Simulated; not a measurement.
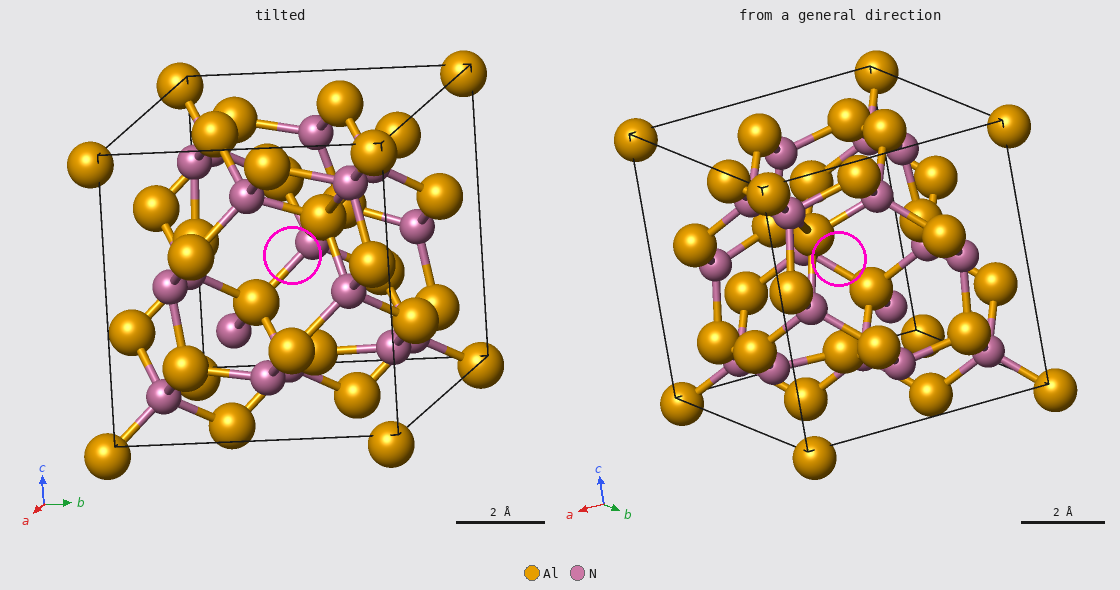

Structure drawing (ball-and-stick), viewed slightly off an axis and from a general direction. Lines trace the edges of the supercell. The host is AlN, in a cell of 36 sites, and the cell carries a charge of +3. A ring marks the defect's site.

### Describe the defect.

A nitrogen vacancy. Around the empty site lie four Al at about 2.3 to 2.6 Å.

Level of theory and settings: DFT PBE, scalar-relativistic, plane waves, PAW, plane-wave cutoff 420 eV, a 2×2×2 k-point grid, Gaussian smearing of 0.02 eV, collinear spins.

### Does the calculation give a net moment?

No net moment in this solution.

The atoms were relaxed in the host's cell with DFT PBE, scalar-relativistic, plane waves, PAW.

Timing: the PBE relaxation behind this (35 atoms in its input) took 77 s of wall time on 8 threads of Arm Neoverse V1, with a peak memory of 1.7 GiB. The machine was shared, so the time is rough. The program was a development build.
